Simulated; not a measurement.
Mo₂N: single-point calculation (part 2 of 2)

Continued. System: Mo₂N (slab, 15 atoms in the cell). Method: DFT PBE, scalar-relativistic, plane waves, PAW, no spin polarisation; cutoff 420 eV, 8×8×1 k-mesh, Gaussian smearing of 0.1 eV. The structure derives from an entry of the Crystallography Open Database. It belongs to a series of runs on one base structure; here: (0 0 1) slab cut from the bulk.

Geometry of the input (Å; fractional positions):
```
4.2534  0.0000  0.0000
0.0000  4.2534  0.0000
0.0000  0.0000  23.2009
Mo 0.0000  0.5000  0.3233
N  0.5000  0.5000  0.3270
Mo 0.5000  0.0000  0.3307
Mo 0.0000  0.0000  0.4098
N  0.0000  0.5000  0.4135
Mo 0.5000  0.5000  0.4172
Mo 0.5000  0.0000  0.4963
N  0.0000  0.0000  0.5000
Mo 0.0000  0.5000  0.5037
Mo 0.5000  0.5000  0.5828
N  0.5000  0.0000  0.5865
Mo 0.0000  0.0000  0.5902
Mo 0.0000  0.5000  0.6693
N  0.5000  0.5000  0.6730
Mo 0.5000  0.0000  0.6767
```

Output, continued
```
  k-point 0: bands = ["-54.9915", "-54.9597", "-54.9233", "-54.8904", "-54.8551", "-54.8244", "-54.7964", "-54.7767", "-54.5467", "-54.5465", "-29.4845", "-29.4845", "-29.4602", "-29.3615", "-29.3615", "-29.3614", "-29.2426", "-29.2101", "-29.2101", "-29.1139", "-29.1139", "-29.0490", "-29.0348", "-28.9741", "-28.9553", "-28.9051", "-28.9051", "-28.8251", "-28.8251", "-28.8008", "-28.7418", "-28.7418", "-28.5762", "-28.5407", "-28.5395", "-28.5395", "-28.4283", "-28.4283", "-28.3744", "-28.3744", "-10.6569", "-10.4576", "-10.2624", "-9.4514", "-9.4499", "-0.0719", "0.1288", "0.4187", "0.9471", "0.9471", "1.0748", "1.1643", "1.1643", "1.5495", "1.5495", "1.8758", "1.8758", "1.8833", "1.9733", "2.0010", "2.1456", "2.5573", "2.8452", "2.9201", "2.9816", "2.9816", "3.1675", "3.4850", "3.5221", "3.5221", "4.4126", "4.4905", "4.4905", "5.0819", "5.0892", "5.0892", "5.6704", "5.6704", "6.1494", "6.1494", "6.1495", "6.4484", "6.5669", "6.8712", "6.8712", "6.9514", "7.0845", "7.3097", "7.3097", "7.5637", "8.0293", "8.0444", "8.2205", "8.2205", "8.3586", "8.3948", "8.7414", "8.9801", "8.9801"]
  k-point 1: bands = ["-54.9859", "-54.9568", "-54.9221", "-54.8907", "-54.8565", "-54.8271", "-54.7984", "-54.7783", "-54.5476", "-54.5472", "-29.4821", "-29.4706", "-29.4514", "-29.4049", "-29.3523", "-29.3201", "-29.2695", "-29.2178", "-29.2046", "-29.1238", "-29.1140", "-29.0384", "-29.0260", "-28.9924", "-28.9649", "-28.9044", "-28.8840", "-28.8430", "-28.8291", "-28.7921", "-28.7496", "-28.7093", "-28.6042", "-28.5487", "-28.5431", "-28.5116", "-28.4393", "-28.4348", "-28.3840", "-28.3792", "-10.5587", "-10.3673", "-10.1778", "-9.3626", "-9.3585", "-0.1682", "-0.0078", "0.2175", "0.7324", "0.7591", "0.8623", "0.9991", "1.1880", "1.2241", "1.5229", "1.6359", "1.8734", "2.0340", "2.0710", "2.1640", "2.2573", "2.4450", "2.4584", "2.9038", "2.9554", "2.9990", "3.2159", "3.3108", "3.4432", "3.9115", "4.3365", "4.3878", "4.7303", "4.9772", "5.1484", "5.1879", "5.4835", "5.8043", "6.0489", "6.1324", "6.2494", "6.5168", "6.5704", "6.8111", "6.8687", "7.2036", "7.2937", "7.3343", "7.3817", "7.7042", "7.9161", "8.0880", "8.1139", "8.1535", "8.3550", "8.5520", "8.7827", "8.8079", "8.9861"]
  k-point 2: bands = ["-54.9705", "-54.9490", "-54.9191", "-54.8918", "-54.8617", "-54.8342", "-54.8038", "-54.7816", "-54.5497", "-54.5488", "-29.4832", "-29.4513", "-29.4323", "-29.4087", "-29.3392", "-29.3298", "-29.2809", "-29.2173", "-29.1919", "-29.1393", "-29.1165", "-29.0687", "-29.0319", "-28.9807", "-28.9574", "-28.9098", "-28.9027", "-28.8338", "-28.8304", "-28.7685", "-28.7651", "-28.6685", "-28.6292", "-28.5733", "-28.5256", "-28.5149", "-28.4524", "-28.4509", "-28.4055", "-28.3910", "-10.3042", "-10.1373", "-9.9641", "-9.1378", "-9.1229", "-0.5497", "-0.3413", "-0.1968", "0.0912", "0.4314", "0.4766", "0.5445", "0.7161", "1.0764", "1.1845", "1.3439", "1.4508", "1.8244", "1.8502", "2.1469", "2.4370", "2.5113", "2.6369", "2.9663", "3.1555", "3.2484", "3.4909", "3.5751", "3.6509", "4.3352", "4.3828", "4.5458", "4.6593", "5.1507", "5.2071", "5.3309", "5.5060", "5.8260", "5.8736", "6.2569", "6.4336", "6.4375", "6.6593", "6.6760", "6.9558", "7.1339", "7.2320", "7.2469", "7.4734", "7.6129", "7.8617", "7.9980", "8.0446", "8.1346", "8.2989", "8.3114", "8.6033", "8.7317", "8.7637"]
  k-point 24: bands = ["-54.9246", "-54.9246", "-54.9004", "-54.9001", "-54.8600", "-54.8600", "-54.8140", "-54.8133", "-54.5552", "-54.5552", "-29.7257", "-29.7257", "-29.6841", "-29.4668", "-29.4198", "-29.2812", "-29.2812", "-29.1885", "-29.1834", "-29.1286", "-29.1286", "-29.0480", "-28.9751", "-28.9751", "-28.9460", "-28.9116", "-28.8483", "-28.8483", "-28.7104", "-28.6694", "-28.6415", "-28.6412", "-28.5508", "-28.5107", "-28.5107", "-28.5087", "-28.4825", "-28.4825", "-28.3515", "-28.3500", "-9.0576", "-9.0576", "-9.0362", "-8.0494", "-8.0474", "-1.8768", "-1.7276", "-1.7276", "-1.5776", "-1.4272", "-1.3362", "-0.8339", "-0.8339", "-0.5196", "-0.5196", "-0.2190", "-0.0025", "-0.0025", "0.8234", "0.8947", "3.6594", "3.6896", "3.7408", "3.7408", "4.0412", "4.0692", "4.2626", "4.2626", "4.6816", "4.7737", "4.7737", "5.0513", "5.1437", "5.1437", "5.1599", "5.2646", "5.5759", "5.5759", "6.4051", "6.7279", "7.0540", "7.1251", "7.2974", "7.2974", "7.4014", "7.4917", "7.4917", "7.7750", "7.9425", "7.9425", "8.0907", "8.2138", "8.2138", "8.2234", "8.2715", "8.5310", "8.7189", "8.9642", "8.9642"]
```

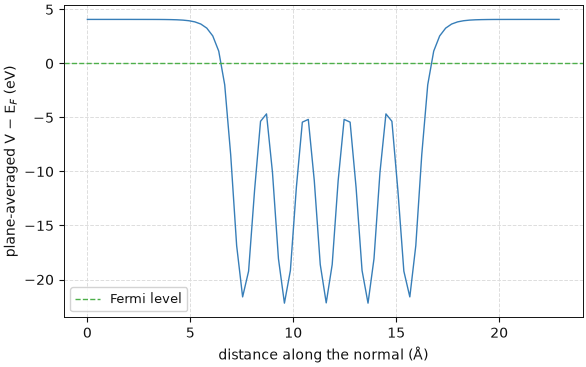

**Figure 1.** Plane average of the electrostatic potential energy of an electron across the cell, from the Fermi level. The vacuum level lies 4.08 eV above the Fermi level.

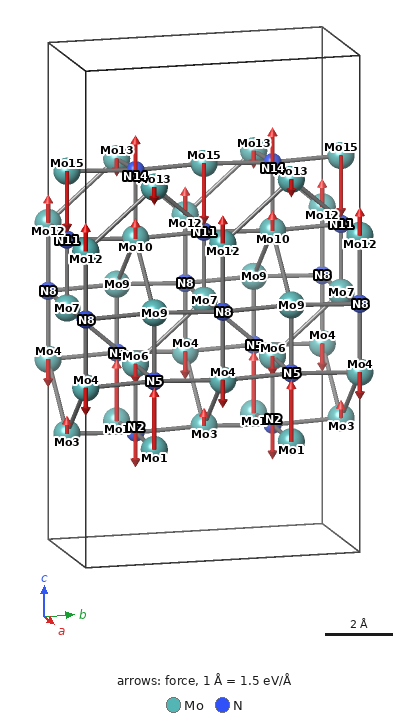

**Figure 2.** Forces on the atoms as red arrows (ball-and-stick view of the 1 × 2 repeat of the cell, with the vacuum cut short, seen slightly off an axis; atoms are numbered from 1 in the order of the input); the smallest are left out. The largest act on Mo1, Mo15 (2.84 eV/Å); N2, N14 (1.61 eV/Å); Mo4, Mo12 (1.30 eV/Å); Mo6, Mo10 (0.93 eV/Å). The geometry is not a stationary point of this energy.

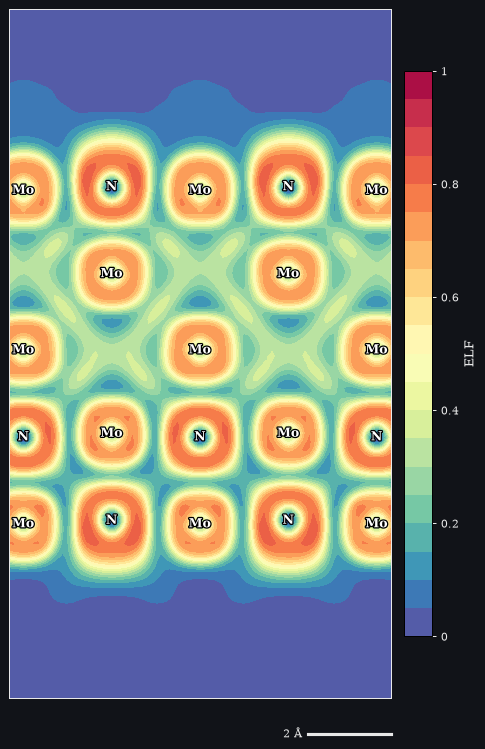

**Figure 3.** ELF on the (010) plane of the calculation cell, a cut from vacuum to vacuum. Mo–N (2.09 Å): the ELF is about 0.20 at the midpoint (no shared pair; the contact is polar). Mo–Mo (2.81 Å): the ELF is about 0.35 at the midpoint (no localised pair between them). The strong features right at Mo lie inside the PAW spheres (semicore, d or f shells) and say nothing about bonding. The plotted fields are those of the smooth pseudo-waves, so they aren't physical inside the PAW spheres.

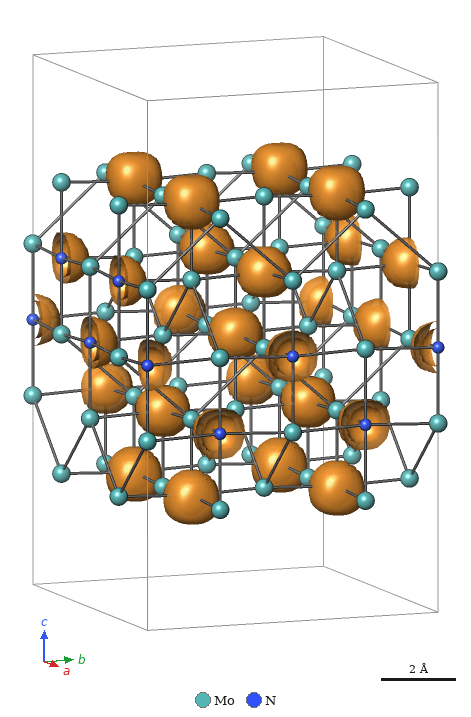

**Figure 4.** Isosurface of the ELF at 0.75 (orange), seen slightly off an axis. Core shells and regions of very low density are left out. Sticks mark near contacts. Along the contacts the grid gives the following. Mo–N (2.09 Å): the ELF is about 0.20 at the midpoint; a polar contact without a shared pair, in a metal. Mo–Mo (2.81 Å): the ELF is about 0.35 at the midpoint (no shared electron pair).

Summary

- outcome: converged
- electrons treated: 165
- free energy: −51479.2460 eV
- work function, top face: 4.08 eV
- work function, bottom face: 4.08 eV
- Fermi energy: 6.684 eV
- gap on the k-point mesh: none (metallic)
- work function (upper face): 4.08 eV
- largest force (length of the vector): 2.836 eV/Å
- wall time: 86 s (CPU time 2.8 min)
- peak memory: 1.1 GiB

Notes

The program warns: the exchange-correlation potential is rough where the density is thin. The cell holds an odd number of electrons but the run has no spin polarisation.

Hardware used: 2 threads of Arm Neoverse V2. The host was shared, and the program was a development build.
